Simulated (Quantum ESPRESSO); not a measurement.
# Electronic-structure run of TaN (part 3 of 3)

Continued. System: TaN (6 atoms in the cell). Method: Kohn-Sham DFT of a periodic cell, r2SCAN, SG15 PBE 1.2, no spin polarisation (Quantum ESPRESSO 7.5); cutoff 1197.3 eV, 4×4×6 k-mesh, fermi-dirac of 0.05 eV. The structure derives from an entry of the Crystallography Open Database.

Geometry of the input (Å; fractional positions):
```
5.1960  0.0000  0.0000
-2.5980  4.4999  0.0000
0.0000  0.0000  2.9110
Ta 0.0000  0.0000  0.0000
Ta 0.6667  0.3333  0.5000
Ta 0.3333  0.6667  0.5000
N  -0.0000  0.3928  0.0000
N  0.6071  0.6071  0.0000
N  0.3928  0.0000  0.0000
```

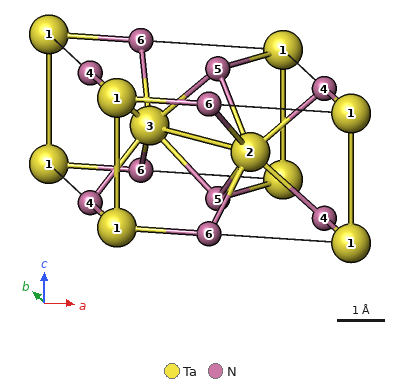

Fig. 1: The structure (ball-and-stick view of the cell of the calculation, seen slightly off an axis; atoms are numbered from 1 in the order of the input). An atom can appear more than once, as a periodic image.

**Output, continued**
```
   -43.1257 -43.1110 -42.4824  -9.9637  -9.8896  -9.6255  -9.4652  -9.3359
    -9.1778  -8.9417  -8.9035  -8.8910   7.5515   7.5806   7.5974   7.6393
     7.6401   7.6429   7.6465   7.6542   7.6607   7.6660   7.6686   7.6792
     7.6808   7.6839   8.1334   8.2088   8.2732   8.2735   8.3694   8.3696
     8.3816  10.6949  11.1249  11.2615  19.4648  20.2674  20.2853  20.5268
    20.9720  21.6574  21.8078  23.8986  23.9168  25.0331  25.9872  26.5907
    30.0949  30.3147  30.3441  30.6898  31.3479  31.8696  32.1241  32.6062
    33.8933  34.2298  34.4638  34.6161  34.7861  37.4778

          k = 0.2037-0.3528-0.4848 (  6396 PWs)   bands (ev):

   -43.1369 -43.1221 -42.4928  -9.7774  -9.7112  -9.6586  -9.5069  -9.3635
    -9.2021  -8.9073  -8.9035  -8.7934   7.5643   7.5903   7.6064   7.6442
     7.6442   7.6477   7.6523   7.6523   7.6544   7.6561   7.6631   7.6687
     7.6713   7.6727   8.1326   8.2086   8.2757   8.2759   8.3607   8.3616
     8.3949  10.7358  11.0193  11.0300  19.5988  20.0367  20.4197  21.0796
    21.1213  21.9424  22.1465  23.2566  23.5701  25.7765  26.0829  26.8252
    29.4491  29.6195  30.0797  30.4832  31.1657  31.4284  31.4563  31.7436
    33.1857  33.5471  33.7710  34.1165  35.7766  37.4778

          k = 0.2037-0.3528-0.2424 (  6401 PWs)   bands (ev):

   -43.1592 -43.1441 -42.5135  -9.7308  -9.5997  -9.4385  -9.3649  -9.3253
    -9.2497  -8.9329  -8.9197  -8.4782   7.5850   7.6035   7.6134   7.6334
     7.6389   7.6394   7.6447   7.6459   7.6552   7.6558   7.6590   7.6677
     7.6710   7.6775   8.1296   8.2082   8.2809   8.2809   8.3429   8.3456
     8.4242  10.1977  10.7720  11.1345  19.6812  19.7392  20.5035  21.6833
    22.0545  22.2208  22.6286  23.3218  23.5322  25.2190  26.0870  26.1280
    29.0396  29.3332  29.7253  30.0268  30.8610  31.1322  31.5064  31.7222
    32.4404  32.5492  33.5118  33.7442  34.8829  36.2616

          k = 0.2037-0.1176 0.0000 (  6393 PWs)   bands (ev):

   -43.1799 -43.1457 -42.5236  -9.7600  -9.6962  -9.3613  -9.3224  -9.1837
    -9.1062  -8.9561  -8.9219  -8.3119   7.5898   7.5933   7.5979   7.6305
     7.6349   7.6349   7.6368   7.6442   7.6500   7.6544   7.6700   7.6751
     7.6789   7.6955   8.1085   8.2072   8.2834   8.2834   8.3353   8.3399
     8.4405   9.3244  11.0812  11.3907  18.9801  20.2048  21.2420  21.7722
    22.1864  22.3793  23.2618  23.4240  24.1454  24.2813  25.0969  26.6822
    28.8151  29.1546  29.4181  29.4219  30.2564  30.9703  31.3614  31.6450
    32.1527  32.5845  32.9991  34.2670  34.6598  36.0368

          k = 0.2037-0.1176 0.2424 (  6398 PWs)   bands (ev):

   -43.1686 -43.1348 -42.5133  -9.7189  -9.6590  -9.4012  -9.3357  -9.2991
    -9.2921  -8.9358  -8.9167  -8.4784   7.5896   7.5966   7.6078   7.6340
     7.6361   7.6389   7.6427   7.6473   7.6500   7.6520   7.6649   7.6710
     7.6757   7.6808   8.1198   8.2077   8.2809   8.2809   8.3446   8.3475
     8.4242   9.7217  11.0864  11.2868  19.5900  20.1520  21.1170  21.5359
    21.9116  21.9932  22.5201  22.9621  23.8355  25.4114  25.9234  26.4815
    28.2132  29.3027  29.8434  30.1375  30.5894  30.7134  31.4167  31.6949
    32.4574  32.7707  32.9196  33.9552  34.4731  37.1932

          k = 0.2037-0.1176 0.4848 (  6417 PWs)   bands (ev):

   -43.1461 -43.1129 -42.4928  -9.8044  -9.6691  -9.6340  -9.5786  -9.2876
    -9.2323  -8.9109  -8.9096  -8.7965   7.5713   7.5816   7.6144   7.6346
     7.6395   7.6429   7.6458   7.6547   7.6560   7.6568   7.6696   7.6706
     7.6735   7.6775   8.1325   8.2085   8.2759   8.2761   8.3618   8.3628
     8.3947  10.5682  11.0454  11.0712  19.5959  20.3272  20.4089  20.9458
    21.2868  21.7416  22.6974  23.0037  23.5957  25.6289  25.9636  27.8678
    28.9460  29.4802  30.2599  30.3122  30.9670  31.3057  31.4647  31.6165
    33.1818  33.2673  33.9884  34.1742  34.3945  37.9238

          k = 0.2037-0.1176-0.7271 (  6406 PWs)   bands (ev):

   -43.1348 -43.1020 -42.4824  -9.9955  -9.8441  -9.5906  -9.5422  -9.2674
    -9.1995  -8.9463  -8.9106  -8.8978   7.5596   7.5713   7.6051   7.6358
     7.6362   7.6371   7.6434   7.6473   7.6675   7.6692   7.6741   7.6796
     7.6818   7.6833   8.1364   8.2088   8.2734   8.2737   8.3702   8.3704
     8.3813  10.8130  10.9891  11.1941  19.1200  20.0666  20.2159  20.6102
    20.8797  22.1896  23.0634  23.3862  23.8602  24.9755  25.5004  28.2489
    29.3367  29.8634  30.5631  30.8120  31.1636  31.7784  32.3161  32.6087
    32.9424  33.8400  33.9305  34.7634  35.2467  37.3089

          k = 0.2037-0.1176-0.4848 (  6417 PWs)   bands (ev):

   -43.1461 -43.1129 -42.4928  -9.8044  -9.6691  -9.6340  -9.5786  -9.2876
    -9.2323  -8.9109  -8.9096  -8.7965   7.5713   7.5816   7.6144   7.6346
     7.6395   7.6429   7.6458   7.6547   7.6560   7.6568   7.6696   7.6706
     7.6735   7.6775   8.1325   8.2085   8.2759   8.2761   8.3618   8.3628
     8.3947  10.5682  11.0454  11.0712  19.5959  20.3272  20.4089  20.9458
    21.2868  21.7416  22.6974  23.0037  23.5957  25.6289  25.9636  27.8678
    28.9460  29.4802  30.2599  30.3122  30.9670  31.3057  31.4647  31.6165
    33.1818  33.2673  33.9884  34.1742  34.3945  37.9238

          k = 0.2037-0.1176-0.2424 (  6398 PWs)   bands (ev):

   -43.1686 -43.1348 -42.5133  -9.7189  -9.6590  -9.4012  -9.3357  -9.2991
    -9.2921  -8.9358  -8.9167  -8.4784   7.5896   7.5966   7.6078   7.6340
     7.6361   7.6389   7.6427   7.6473   7.6500   7.6520   7.6649   7.6710
     7.6757   7.6808   8.1198   8.2077   8.2809   8.2809   8.3446   8.3475
     8.4242   9.7217  11.0864  11.2868  19.5900  20.1520  21.1170  21.5359
    21.9116  21.9932  22.5201  22.9621  23.8355  25.4114  25.9234  26.4815
    28.2132  29.3027  29.8434  30.1375  30.5894  30.7134  31.4167  31.6949
    32.4574  32.7707  32.9196  33.9552  34.4731  37.1932

          k =-0.4074-0.2352 0.0000 (  6408 PWs)   bands (ev):

   -43.1703 -43.1552 -42.5238  -9.7924  -9.6165  -9.4378  -9.2783  -9.1612
    -9.1276  -8.9649  -8.9320  -8.3133   7.5903   7.5981   7.6091   7.6331
     7.6340   7.6364   7.6371   7.6486   7.6535   7.6563   7.6564   7.6666
     7.6848   7.6915   8.1283   8.2078   8.2836   8.2836   8.3319   8.3389
     8.4404   9.9700  10.4230  11.3232  19.2442  20.0186  20.2026  22.1535
    22.3258  22.7717  23.3493  23.3959  24.1286  24.1444  25.2854  25.4772
    29.4257  29.8635  30.0992  30.4734  30.4849  30.6991  31.5582  31.7837
    32.3805  32.4669  32.8288  34.1652  34.2231  34.4338

          k =-0.4074-0.2352 0.2424 (  6396 PWs)   bands (ev):

   -43.1592 -43.1442 -42.5135  -9.7473  -9.5880  -9.4286  -9.3592  -9.3236
    -9.2552  -8.9351  -8.9249  -8.4781   7.5863   7.6003   7.6159   7.6349
     7.6367   7.6394   7.6423   7.6505   7.6532   7.6560   7.6587   7.6676
     7.6716   7.6771   8.1301   8.2082   8.2809   8.2810   8.3417   8.3466
     8.4242  10.3023  10.5652  11.2400  19.2929  20.2285  20.6932  21.4106
    21.8737  22.1722  22.8390  22.9572  24.0045  25.1589  25.7867  26.4590
    28.7766  29.3160  29.5317  30.5119  30.8730  31.0687  31.4936  31.9879
    32.3954  32.6386  32.8705  34.2117  35.2932  35.5417

          k =-0.4074-0.2352 0.4848 (  6400 PWs)   bands (ev):

   -43.1369 -43.1221 -42.4928  -9.7826  -9.7039  -9.6529  -9.5298  -9.3394
    -9.2088  -8.9142  -8.8997  -8.7926   7.5655   7.5868   7.6094   7.6420
     7.6443   7.6502   7.6511   7.6528   7.6547   7.6552   7.6630   7.6695
     7.6712   7.6722   8.1327   8.2086   8.2756   8.2761   8.3603   8.3620
     8.3949  10.7378  10.9729  11.0769  19.4884  19.9291  20.6310  20.8966
    21.4481  21.9908  22.1318  22.8546  23.8737  25.5077  26.2391  27.3130
    28.5628  29.3022  30.6068  30.7219  30.8569  31.1110  31.8467  32.0340
    32.8747  33.7311  34.0353  34.0468  35.9153  37.3002

          k =-0.4074-0.2352-0.7271 (  6396 PWs)   bands (ev):

   -43.1257 -43.1110 -42.4824  -9.9693  -9.8833  -9.6040  -9.5077  -9.3087
    -9.1854  -8.9402  -8.9107  -8.8846   7.5529   7.5769   7.6002   7.6388
     7.6405   7.6424   7.6465   7.6543   7.6607   7.6646   7.6704   7.6783
     7.6813   7.6837   8.1336   8.2088   8.2731   8.2737   8.3693   8.3696
     8.3816  10.7299  11.0366  11.3162  19.3869  20.1791  20.3482  20.3633
    21.0040  21.6836  22.5654  23.2969  23.9941  24.8231  26.0787  27.1468
    28.6216  29.6024  31.3178  31.4606  31.5525  31.6897  32.3045  32.8401
    33.6269  34.2046  34.3561  34.6290  34.7753  37.3266

          k =-0.4074 0.0000 0.0000 (  6407 PWs)   bands (ev):

   -43.1703 -43.1551 -42.5238  -9.7670  -9.6386  -9.4558  -9.2733  -9.1616
    -9.1272  -8.9571  -8.9301  -8.3133   7.5882   7.6022   7.6065   7.6319
     7.6350   7.6363   7.6391   7.6458   7.6532   7.6565   7.6576   7.6668
     7.6846   7.6917   8.1273   8.2079   8.2836   8.2836   8.3335   8.3376
     8.4404   9.8735  10.6092  11.2318  19.3965  19.7066  20.3385  22.2176
    22.3236  22.6701  23.4250  23.5371  23.8789  24.1207  25.1855  25.9289
    29.3948  29.5340  29.8387  30.3727  30.5926  30.7829  31.2882  32.0337
    32.1783  32.7476  33.1179  33.7904  34.0167  35.1646

          k =-0.4074 0.0000 0.2424 (  6401 PWs)   bands (ev):

   -43.1592 -43.1441 -42.5135  -9.7308  -9.5997  -9.4385  -9.3649  -9.3253
    -9.2497  -8.9329  -8.9197  -8.4782   7.5850   7.6035   7.6134   7.6334
     7.6389   7.6394   7.6447   7.6459   7.6552   7.6558   7.6590   7.6677
     7.6710   7.6775   8.1296   8.2082   8.2809   8.2809   8.3429   8.3456
     8.4242  10.1977  10.7720  11.1345  19.6812  19.7392  20.5035  21.6833
    22.0545  22.2208  22.6286  23.3218  23.5322  25.2190  26.0870  26.1280
    29.0396  29.3332  29.7253  30.0268  30.8610  31.1322  31.5064  31.7222
    32.4404  32.5492  33.5118  33.7442  34.8829  36.2616

          k =-0.4074 0.0000 0.4848 (  6396 PWs)   bands (ev):

   -43.1369 -43.1221 -42.4928  -9.7774  -9.7112  -9.6586  -9.5069  -9.3635
    -9.2021  -8.9073  -8.9035  -8.7934   7.5643   7.5903   7.6064   7.6442
     7.6442   7.6477   7.6523   7.6523   7.6544   7.6561   7.6631   7.6687
     7.6713   7.6727   8.1326   8.2086   8.2757   8.2759   8.3607   8.3616
     8.3949  10.7358  11.0193  11.0299  19.5988  20.0367  20.4197  21.0795
    21.1213  21.9424  22.1465  23.2566  23.5701  25.7765  26.0829  26.8252
    29.4491  29.6195  30.0797  30.4832  31.1657  31.4284  31.4563  31.7436
    33.1857  33.5471  33.7710  34.1165  35.7766  37.4773

          k =-0.4074 0.0000-0.7271 (  6412 PWs)   bands (ev):

   -43.1257 -43.1110 -42.4824  -9.9637  -9.8896  -9.6255  -9.4652  -9.3359
    -9.1778  -8.9417  -8.9035  -8.8910   7.5515   7.5806   7.5974   7.6393
     7.6401   7.6429   7.6465   7.6542   7.6607   7.6660   7.6686   7.6792
     7.6808   7.6839   8.1334   8.2088   8.2732   8.2735   8.3694   8.3696
     8.3816  10.6949  11.1249  11.2616  19.4648  20.2674  20.2853  20.5268
    20.9720  21.6574  21.8078  23.8986  23.9168  25.0331  25.9872  26.5907
    30.0949  30.3147  30.3441  30.6898  31.3479  31.8696  32.1241  32.6062
    33.8933  34.2298  34.4638  34.6161  34.7861  37.4784

          k =-0.4074 0.0000-0.4848 (  6396 PWs)   bands (ev):

   -43.1369 -43.1221 -42.4928  -9.7774  -9.7112  -9.6586  -9.5069  -9.3635
    -9.2021  -8.9073  -8.9035  -8.7934   7.5643   7.5903   7.6064   7.6442
     7.6442   7.6477   7.6523   7.6523   7.6544   7.6561   7.6631   7.6687
     7.6713   7.6727   8.1326   8.2086   8.2757   8.2759   8.3607   8.3616
     8.3949  10.7358  11.0193  11.0299  19.5988  20.0367  20.4197  21.0795
    21.1213  21.9424  22.1465  23.2566  23.5701  25.7765  26.0829  26.8252
    29.4491  29.6195  30.0797  30.4832  31.1657  31.4284  31.4563  31.7436
    33.1857  33.5471  33.7710  34.1165  35.7766  37.4779

          k =-0.4074 0.0000-0.2424 (  6401 PWs)   bands (ev):

   -43.1592 -43.1441 -42.5135  -9.7308  -9.5997  -9.4385  -9.3649  -9.3253
    -9.2497  -8.9329  -8.9197  -8.4782   7.5850   7.6035   7.6134   7.6334
     7.6389   7.6394   7.6447   7.6459   7.6552   7.6558   7.6590   7.6677
     7.6710   7.6775   8.1296   8.2082   8.2809   8.2809   8.3429   8.3456
     8.4242  10.1977  10.7720  11.1345  19.6812  19.7392  20.5035  21.6833
    22.0545  22.2208  22.6286  23.3218  23.5322  25.2190  26.0870  26.1280
    29.0396  29.3332  29.7253  30.0268  30.8610  31.1322  31.5064  31.7222
    32.4404  32.5492  33.5118  33.7442  34.8829  36.2616

          k =-0.4074-0.7056 0.0000 (  6408 PWs)   bands (ev):

   -43.1703 -43.1552 -42.5238  -9.7924  -9.6165  -9.4378  -9.2783  -9.1612
    -9.1276  -8.9649  -8.9320  -8.3133   7.5903   7.5981   7.6091   7.6331
     7.6340   7.6363   7.6371   7.6486   7.6535   7.6563   7.6564   7.6666
     7.6848   7.6915   8.1283   8.2078   8.2836   8.2836   8.3319   8.3389
     8.4404   9.9700  10.4229  11.3232  19.2442  20.0186  20.2027  22.1535
    22.3258  22.7717  23.3493  23.3959  24.1286  24.1444  25.2854  25.4772
    29.4257  29.8635  30.0992  30.4734  30.4849  30.6991  31.5582  31.7837
    32.3805  32.4669  32.8288  34.1652  34.2231  34.4338

          k =-0.4074-0.7056 0.2424 (  6396 PWs)   bands (ev):

   -43.1592 -43.1442 -42.5135  -9.7473  -9.5880  -9.4286  -9.3592  -9.3236
    -9.2552  -8.9351  -8.9250  -8.4781   7.5863   7.6003   7.6159   7.6349
     7.6367   7.6394   7.6423   7.6505   7.6532   7.6560   7.6587   7.6676
     7.6716   7.6771   8.1301   8.2082   8.2809   8.2810   8.3417   8.3466
     8.4242  10.3023  10.5651  11.2400  19.2929  20.2285  20.6932  21.4106
    21.8737  22.1722  22.8390  22.9572  24.0046  25.1589  25.7867  26.4590
    28.7766  29.3160  29.5317  30.5119  30.8730  31.0687  31.4936  31.9879
    32.3954  32.6386  32.8705  34.2117  35.2932  35.5417

          k =-0.4074-0.7056 0.4848 (  6400 PWs)   bands (ev):

   -43.1369 -43.1221 -42.4928  -9.7826  -9.7039  -9.6529  -9.5299  -9.3394
    -9.2088  -8.9142  -8.8997  -8.7926   7.5655   7.5868   7.6094   7.6420
     7.6443   7.6502   7.6511   7.6528   7.6547   7.6552   7.6630   7.6695
     7.6712   7.6722   8.1327   8.2086   8.2756   8.2761   8.3603   8.3620
     8.3949  10.7378  10.9729  11.0769  19.4884  19.9291  20.6310  20.8966
    21.4481  21.9908  22.1318  22.8546  23.8737  25.5076  26.2391  27.3130
    28.5628  29.3022  30.6068  30.7219  30.8569  31.1110  31.8467  32.0340
    32.8747  33.7311  34.0353  34.0468  35.9153  37.3002

          k =-0.4074-0.7056-0.7271 (  6396 PWs)   bands (ev):

   -43.1257 -43.1110 -42.4824  -9.9693  -9.8833  -9.6040  -9.5077  -9.3087
    -9.1854  -8.9402  -8.9107  -8.8846   7.5529   7.5769   7.6002   7.6388
     7.6405   7.6424   7.6465   7.6543   7.6607   7.6646   7.6704   7.6783
     7.6813   7.6837   8.1336   8.2088   8.2731   8.2737   8.3693   8.3696
     8.3816  10.7299  11.0366  11.3163  19.3869  20.1791  20.3482  20.3633
    21.0040  21.6836  22.5654  23.2969  23.9941  24.8231  26.0787  27.1468
    28.6216  29.6024  31.3178  31.4606  31.5525  31.6897  32.3045  32.8401
    33.6269  34.2046  34.3561  34.6290  34.7753  37.3263

     the Fermi energy is    28.1885 ev

!    total energy              =   -1546.46857926 Ry
     estimated scf accuracy    <          2.7E-09 Ry
     smearing contrib. (-TS)   =      -0.00089994 Ry
     internal energy E=F+TS    =   -1546.46767931 Ry

     The total energy is F=E-TS. E is the sum of the following terms:
     one-electron contribution =    -420.55240380 Ry
     hartree contribution      =     321.77175435 Ry
     xc contribution           =    -133.95763909 Ry
     ewald contribution        =   -1313.72939077 Ry

     convergence has been achieved in  15 iterations

     Forces acting on atoms (cartesian axes, Ry/au):

     atom    1 type  1   force =     0.00000725   -0.00000071    0.00000262
     atom    2 type  1   force =    -0.00000684    0.00000308    0.00000268
     atom    3 type  1   force =     0.00000277    0.00000852   -0.00000538
     atom    4 type  2   force =     0.00326425   -0.00565619   -0.00000002
     atom    5 type  2   force =     0.00326095    0.00565000    0.00000011
     atom    6 type  2   force =    -0.00652837   -0.00000472   -0.00000001

     Total force =     0.011306     Total SCF correction =     0.000150

     Computing stress (Cartesian axis) and pressure

          total   stress  (Ry/bohr**3)                   (kbar)     P=      -90.75
  -0.00055823   0.00000001  -0.00000000          -82.12        0.00       -0.00
   0.00000001  -0.00055821   0.00000000            0.00      -82.12        0.00
  -0.00000000   0.00000000  -0.00073427           -0.00        0.00     -108.02

=------------------------------------------------------------------------------=
   JOB DONE.
=------------------------------------------------------------------------------=
```

**Results in brief**

| quantity | value |
| --- | --- |
| outcome | converged |
| space group (tolerance 0.01 Å) | P-62m (189) |
| electrons treated | 96 |
| free energy | −21040.7769 eV |
| Fermi energy | 28.188 eV |
| gap on the k-point mesh | none (metallic) |
| pressure | −9.07 GPa |
| largest force (length of the vector) | 0.168 eV/Å |
| hardware | 4 threads of AMD EPYC (Zen 3), 32 GiB of memory available, shared host |
| wall time | 8.4 min (CPU time 34 min) |
| peak memory | 0.72 GiB |

**Remarks**

Further notes kept with the run: potentials made for another functional. Points of doubt noted for this run: coarse mesh; potentials made for another functional. Spin–orbit coupling is left out, which matters for Ta. The cell is under a tension of 9.1 GPa at this level, so it is not at its volume of zero pressure.
